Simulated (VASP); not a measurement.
**Two runs on PtS**

System: PtS (4 atoms in the cell).
Method of the first run: Kohn-Sham DFT of a periodic cell, PBE, VASP PAW PBE potentials, recommended, no spin polarisation (VASP 6.6.1).

The structure derives from a Materials Project entry. 

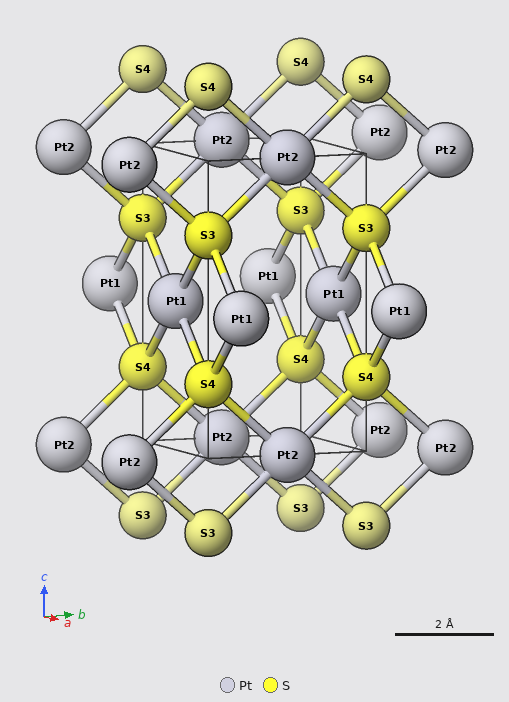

Fig. 1: The structure as given in the input (ball-and-stick view of the cell of the calculation, seen slightly off an axis; neighbours outside the cell are drawn fainter; atoms are numbered from 1 in the order of the input).

**INCAR, the first run**
```
PREC = Accurate
ENCUT = 520
EDIFF = 1E-6
ISMEAR = 0
SIGMA = 0.1
LREAL = False
LASPH = True
NELM = 80
ALGO = Normal
ISIF = 2
LWAVE = False
LCHARG = False
GGA = PE
NBANDS = 24
```

**KPOINTS, the first run**
```
Automatic mesh
0
Gamma
  6 6 4
```

**POSCAR, the first run**
```
PtS
1.0
    3.4944617300      0.0000000000      0.0000000000
    0.0000000000      3.4944617300      0.0000000000
    0.0000000000      0.0000000000      6.1162938900
Pt S
2 2
Direct
    0.5000000000      0.0000000000      0.5000000000
    0.0000000000      0.5000000000      0.0000000000
    0.0000000000      0.0000000000      0.7500000000
    0.0000000000      0.0000000000      0.2500000000
```

Launched with:
```bash
cat potpaw_PBE.64/Pt/POTCAR potpaw_PBE.64/S/POTCAR > POTCAR
mpirun -np 1 vasp_std > vasp.out
```

Hardware: 1 thread of Intel Xeon (Sapphire Rapids), 176 GiB of memory available, shared host.

**OSZICAR and lines of OUTCAR (the first run)**
```
N       E                     dE             d eps       ncg     rms          rms(c)
DAV:   1     0.173032158949E+03    0.17303E+03   -0.15316E+04  1440   0.122E+03
DAV:   2    -0.150037271450E+02   -0.18804E+03   -0.17474E+03  1720   0.247E+02
DAV:   3    -0.230592327567E+02   -0.80555E+01   -0.79471E+01  1824   0.514E+01
DAV:   4    -0.231675752436E+02   -0.10834E+00   -0.10831E+00  1664   0.670E+00
DAV:   5    -0.231696426017E+02   -0.20674E-02   -0.20670E-02  1872   0.919E-01    0.203E+01
DAV:   6    -0.222379565982E+02    0.93169E+00   -0.29305E+00  1496   0.137E+01    0.108E+01
DAV:   7    -0.221599491624E+02    0.78007E-01   -0.27764E-01  1600   0.441E+00    0.510E+00
DAV:   8    -0.221404441771E+02    0.19505E-01   -0.40965E-02  1800   0.156E+00    0.480E-01
DAV:   9    -0.221398511104E+02    0.59307E-03   -0.31640E-03  1672   0.397E-01    0.274E-01
DAV:  10    -0.221399713658E+02   -0.12026E-03   -0.75126E-04  1704   0.167E-01    0.487E-02
DAV:  11    -0.221399568438E+02    0.14522E-04   -0.41540E-05  1800   0.397E-02    0.266E-02
DAV:  12    -0.221399573988E+02   -0.55497E-06   -0.15108E-05  1696   0.225E-02    0.820E-03
DAV:  13    -0.221399570315E+02    0.36730E-06   -0.73806E-07  1192   0.576E-03
   1 F= -.22139957E+02 E0= -.22139944E+02  d E =-.262632E-04
[... from OUTCAR:]
  free energy    TOTEN  =       -22.13995703 eV
  energy without entropy =      -22.13993077  energy(sigma->0) =      -22.13994390
 E-fermi :   6.9160     XC(G=0): -10.8389     alpha+bet :-12.1901
  free  energy   TOTEN  =       -22.1399570315 eV
  energy  without entropy=      -22.1399307683  energy(sigma->0) =      -22.13994390
```

The input of the second run differs as follows (lines with − go, lines with + come):
```diff
-EDIFF = 1E-6
+EDIFF = 1E-7
-SIGMA = 0.1
+SIGMA = 0.02
-NELM = 80
-ALGO = Normal
+NELM = 60
+ALGO = Fast
-  6 6 4
+  10 10 6
-    3.4944617300      0.0000000000      0.0000000000
-    0.0000000000      3.4944617300      0.0000000000
-    0.0000000000      0.0000000000      6.1162938900
+    3.5315841847      0.0000000000      0.0000000000
+    0.0000000000      3.5315841847      0.0000000000
+    0.0000000000      0.0000000000      6.1122473582
```

How does the second run compare with the first run?

With the same functional and potentials, the second run lies 4.3 meV per atom lower (other lines of the input change too). The gap on the mesh goes from 0.40 to 0.35 eV. The pressure goes from 2.32 to −0.32 GPa. The volume per atom goes from 18.67 to 19.06 Å³. The SCF takes 17 iterations against 13. The irreducible k-points go from 30 to 84. The plane waves at Γ go from 2038.0 to 2087.0. On the same kind of shared host the second run took about 3 times as long.

**OSZICAR and lines of OUTCAR (the second run)**
```
N       E                     dE             d eps       ncg     rms          rms(c)
DAV:   1     0.171153471793E+03    0.17115E+03   -0.15172E+04  4032   0.122E+03
DAV:   2    -0.150296695479E+02   -0.18618E+03   -0.17219E+03  4808   0.246E+02
DAV:   3    -0.230685723577E+02   -0.80389E+01   -0.79345E+01  5128   0.510E+01
DAV:   4    -0.231768114012E+02   -0.10824E+00   -0.10821E+00  4640   0.665E+00
DAV:   5    -0.231789399818E+02   -0.21286E-02   -0.21284E-02  5192   0.933E-01    0.194E+01
RMM:   6    -0.222460645727E+02    0.93288E+00   -0.29098E+00  4033   0.903E+00    0.105E+01
RMM:   7    -0.221670079091E+02    0.79057E-01   -0.20804E-01  4086   0.273E+00    0.465E+00
RMM:   8    -0.221558624854E+02    0.11145E-01   -0.67222E-02  4305   0.157E+00    0.362E-01
RMM:   9    -0.221568768835E+02   -0.10144E-02   -0.11289E-02  4701   0.579E-01    0.306E-01
RMM:  10    -0.221571686228E+02   -0.29174E-03   -0.28912E-03  4711   0.297E-01    0.207E-01
RMM:  11    -0.221573265779E+02   -0.15796E-03   -0.86164E-04  4368   0.176E-01    0.556E-02
RMM:  12    -0.221573317886E+02   -0.52107E-05   -0.37517E-04  4603   0.103E-01    0.302E-02
RMM:  13    -0.221573401460E+02   -0.83574E-05   -0.80599E-05  4848   0.489E-02    0.172E-02
RMM:  14    -0.221573398393E+02    0.30664E-06   -0.18978E-05  4501   0.251E-02    0.119E-02
RMM:  15    -0.221573398358E+02    0.34702E-08   -0.34780E-06  4714   0.114E-02    0.754E-03
RMM:  16    -0.221573397424E+02    0.93430E-07   -0.10255E-06  4395   0.595E-03    0.293E-03
RMM:  17    -0.221573397522E+02   -0.97743E-08   -0.27931E-07  3321   0.315E-03
   1 F= -.22157340E+02 E0= -.22157340E+02  d E =-.707612E-26
[... from OUTCAR:]
  free energy    TOTEN  =       -22.15733975 eV
  energy without entropy =      -22.15733975  energy(sigma->0) =      -22.15733975
 E-fermi :   6.5446     XC(G=0): -10.7283     alpha+bet :-11.9431
  free  energy   TOTEN  =       -22.1573397522 eV
  energy  without entropy=      -22.1573397522  energy(sigma->0) =      -22.15733975
```

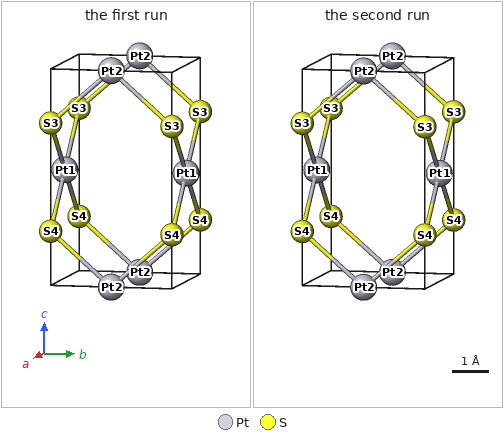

Fig. 2: The two input geometries at one scale (ball-and-stick view of the cell of the calculation, seen slightly off an axis). The atoms keep their places relative to the cell (all moves are under 0.005 Å). The volume changes by +2.1 %, with a = b 3.494 → 3.532 Å (+1.1 %), c 6.116 → 6.112 Å (−0.1 %). Among the contacts that change: Pt1–S3 2.322 → 2.335 Å.

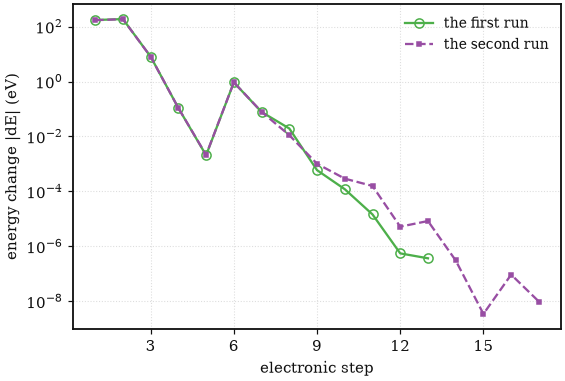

Fig. 3: Convergence of the two runs: energy change |dE| against the electronic step. The first run takes 13 steps in all, and the second run takes 17.

**The two runs side by side**

| quantity | the first run | the second run |
| --- | --- | --- |
| outcome | converged | converged |
| free energy per atom (eV) | −5.5350 | −5.5393 |
| gap on the mesh (eV) | 0.40 | 0.35 |
| pressure (GPa) | 2.32 | −0.32 |
| volume per atom (Å³) | 18.67 | 19.06 |
| largest force (eV/Å) | 0.000 | 0.000 |
| SCF iterations | 13 | 17 |
| irreducible k-points | 30 | 84 |
| plane waves at Γ | 2038 | 2087 |

For both runs: Spin–orbit coupling is left out, which matters for Pt.

Of two timed runs behind this (PBE single point; inputs of 4 atoms), the shorter needed 44 s of wall time and the longer 2.2 min, on one MPI rank of Intel Xeon Platinum 8488C (Sapphire Rapids). The machines were shared with other jobs.
